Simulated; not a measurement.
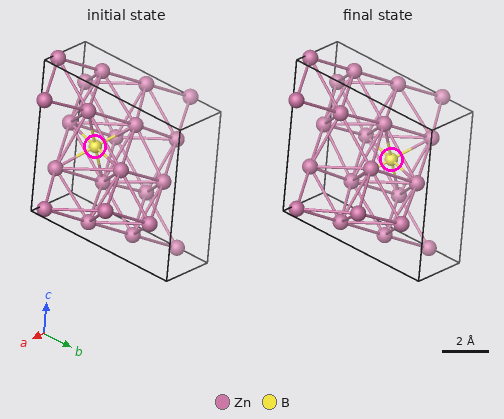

The two relaxed end points of a path for a defect cell of composition Zn16B (17 atoms in the cell). Style: ball-and-stick. Shown: the simulation cell (origin moved), slightly off an axis. The moving atom is ringed, with any periodic copies. Bonds to atoms that aren't drawn are left out.

Computed with an electronic-structure code, DFT PBE, scalar-relativistic, plane waves, PAW.

Input file:
```yaml
crystal:
  lattice:
    - [-3.9288069975, -3.9288069975, -3.9288069975]
    - [-3.9288069975, 3.9288069975, 3.9288069975]
    - [3.9288069975, 3.9288069975, -3.9288069975]
  atoms:
    - { symbol: Zn, position: [0.7696432873, 0.0014104619, 0.2688556056] }
    - { symbol: Zn, position: [0.4995167462, -0.0004970621, 0.4983950322] }
    - { symbol: Zn, position: [0.2326275105, 0.0014111306, 0.7318346504] }
    - { symbol: Zn, position: [0.7491372782, 0.4992982252, 0.7497619746] }
    - { symbol: Zn, position: [0.7677209731, 0.2682193578, 9.9443e-05] }
    - { symbol: Zn, position: [0.5008968105, 0.2695657227, 0.2682565256] }
    - { symbol: Zn, position: [0.2504832538, 0.2504039299, 0.4999742614] }
    - { symbol: Zn, position: [-0.000624608, 0.2494461147, 0.7501270788] }
    - { symbol: Zn, position: [0.0006676325, -0.0004890806, -7.83e-08] }
    - { symbol: Zn, position: [0.7504976497, 0.7504231369, 0.5000000783] }
    - { symbol: Zn, position: [0.5008904179, 0.7325380813, 0.7312305252] }
    - { symbol: Zn, position: [0.4995046351, 0.5017854792, -1.4404e-06] }
    - { symbol: Zn, position: [0.2493058876, 0.4993070649, 0.2499209212] }
    - { symbol: Zn, position: [0.0013424049, 0.5013272364, 0.5018283438] }
    - { symbol: Zn, position: [0.2304134043, 0.7309626527, 0.0001088678] }
    - { symbol: Zn, position: [-0.0006381639, 0.7495960701, 0.2502899634] }
    - { symbol: B, position: [0.4992365583, -0.0009213482, -2.81534e-05] }
basis:
  ecutwfc: 420
  xc_grid: 2
kpoints:
  mp_grid: { grid: [4, 4, 4], shift: [0.5, 0.5, 0.5] }
hamiltonian:
  xc: pbe
scf:
  occupations: { method: gaussian, width: 0.1 }
output:
  forces: true
neb:
  images: 5
  f_tol: 0.05
  max_iterations: 70
  order_check: false
  final_atoms:
    - { symbol: Zn, position: [0.7493618361, -0.0004039299, 0.2502899634] }
    - { symbol: Zn, position: [0.5004976497, 0.0004231369, 0.5000000783] }
    - { symbol: Zn, position: [0.2508904179, -0.0174619187, 0.7312305252] }
    - { symbol: Zn, position: [0.749375392, 0.4994461147, 0.7501270788] }
    - { symbol: Zn, position: [0.7506676325, 0.2495109194, -7.83e-08] }
    - { symbol: Zn, position: [0.5196432873, 0.2514104619, 0.2688556056] }
    - { symbol: Zn, position: [0.2495167462, 0.2495029379, 0.4983950322] }
    - { symbol: Zn, position: [-0.0173724895, 0.2514111306, 0.7318346504] }
    - { symbol: Zn, position: [-0.0195865957, -0.0190373473, 0.0001088678] }
    - { symbol: Zn, position: [0.7513424049, 0.7513272364, 0.5018283438] }
    - { symbol: Zn, position: [0.4991372782, 0.7492982252, 0.7497619746] }
    - { symbol: Zn, position: [0.5177209731, 0.5182193578, 9.9443e-05] }
    - { symbol: Zn, position: [0.2508968105, 0.5195657227, 0.2682565256] }
    - { symbol: Zn, position: [0.0004832538, 0.5004039299, 0.4999742614] }
    - { symbol: Zn, position: [0.2495046351, 0.7517854792, -1.4404e-06] }
    - { symbol: Zn, position: [-0.0006941124, 0.7493070649, 0.2499209212] }
    - { symbol: B, position: [0.2492365583, 0.2490786518, -2.81534e-05] }
```

Run as
```bash
dft run input.yaml --threads 4 --pin off --max-ram 8192MiB --backend cpu --events-out ev --progress --plain --runs-dir out
```

Question: What barrier does the band find between them, and by what path?

Answer: The barrier is about 1.11 eV in both directions, with image 3 at the top; the ends have the same energy. The B atom travels furthest, 2.78 Å from end to end, along [−1 1 0], on a straight line. At the highest image its nearest neighbour (Zn) is 1.96 Å away, against 2.11 Å at the start, and the surrounding atoms stand up to 0.47 Å off the mean of their end positions. The band is converged.

Energies of the converged images:

```tsv
image	path (Å)	E (eV)
0	0.00	0.000
1	0.59	0.150
2	1.18	0.737
3	1.78	1.107
4	2.36	0.741
5	2.95	0.155
6	3.54	0.000
```

The geometry at the top of the path:

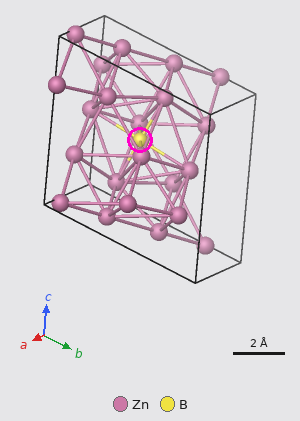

Limits of the set-up: the periodic images lie only 6.8 Å apart, so the values are limited by the cell's size.

Cost: 11 min on 4 threads of Intel(R) Xeon(R) 6975P-C (Granite Rapids), with other jobs on the host, peak memory 3.8 GiB.
